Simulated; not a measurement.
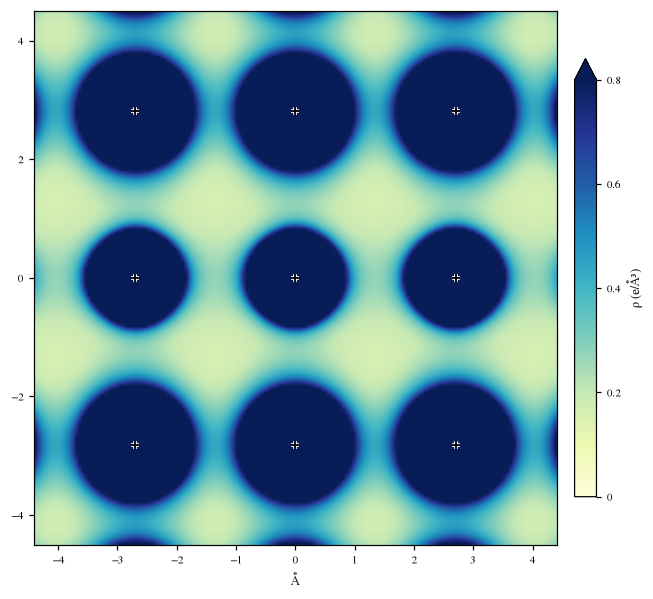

The valence electron density on a plane through atoms (crosses mark nuclei in the plane).

Level of theory: DFT PBEsol, scalar-relativistic, plane waves, PAW.

Candidates:
A. VPt2, a = 2.71 Å, b = 3.78 Å, c = 8.30 Å, α = 90.00°, β = 90.00°, γ = 90.00°. Space group Immm; computed without spin polarisation.
B. Mn3Al, a = 5.68 Å, b = 5.68 Å, c = 5.68 Å, α = 90.00°, β = 90.00°, γ = 90.00°. Space group Fm-3m; spin-polarised.
C. ZrOs, a = 3.21 Å, b = 3.21 Å, c = 3.27 Å, α = 90.00°, β = 90.00°, γ = 90.00°. Space group P4/mmm; changed on purpose from its base cell (biaxial strain in the a-b plane, c and atoms relaxed: -1.0 %); computed pressure about 3 GPa in this cell; computed without spin polarisation.

> Which system is this?

Candidate A: VPt2 on the (010) plane of the conventional cell, which holds V and Pt. V–V (2.71 Å): ρ at the midpoint is about 0.27 e/Å³.

Run times: 3 timed runs behind this (PBEsol cell relaxation; inputs of 2 to 4 atoms) needed 52 s to 7.4 min of wall time each, on one thread of Arm Neoverse V1 or Arm Neoverse V2. The hosts were shared, so the times are rough. The program was a development build.
